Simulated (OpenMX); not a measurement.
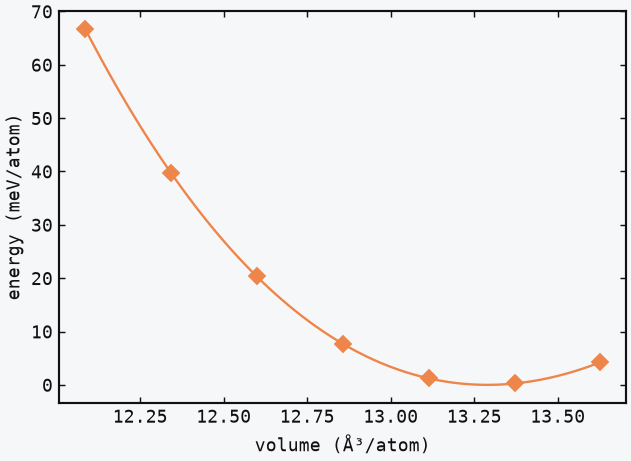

The figure shows the energy against volume.

Calculation (OpenMX 3.8.5): DFT in numerical atomic orbitals with pseudopotentials, no spin polarisation; energies at scaled volumes of the given cell, shape and fractions fixed, counted from the fit's minimum, third-order Birch-Murnaghan fit. Level: PBE.

Q: For which of these solids was it computed?
A. TiSe₂, P-3m1 (No. 164)
B. BeS, F-43m (No. 216)
C. BaTiO₃, P4mm (No. 99)
D. SiC, F-43m (No. 216)

A: C, BaTiO₃: energy from 0.26 meV/atom to 66.77 meV/atom, V0 13.29 Å³/atom, B0 165 GPa. The others give: TiSe₂, energy from 0.44 meV/atom to 30.31 meV/atom, V0 21.91 Å³/atom, B0 79.2 GPa; BeS, energy from 0.05 meV/atom to 26.95 meV/atom, V0 14.49 Å³/atom, B0 92.2 GPa; SiC, energy from 0.02 meV/atom to 50.95 meV/atom, V0 10.57 Å³/atom, B0 212 GPa.

For BaTiO₃, limits of the calculation: one d function on a transition metal; the atomic fractions, and in a volume scan the shape, are frozen while scaling, which makes layered, chain and framework solids too stiff.

For TiSe₂, limits of the calculation: the atomic fractions, and in a volume scan the shape, are frozen while scaling, which makes layered, chain and framework solids too stiff.

Time and hardware: 28 of the runs behind this (PBE single point; inputs of 2 to 5 atoms) took 57 s to 4 min of wall time each (median 2.1 min), on one thread of various AMD EPYC, Arm Neoverse and Intel Xeon processors. Launch command of the longest: `openmx BaTiO3.dat -nt 1 > BaTiO3.std`. The hosts were shared with other jobs.
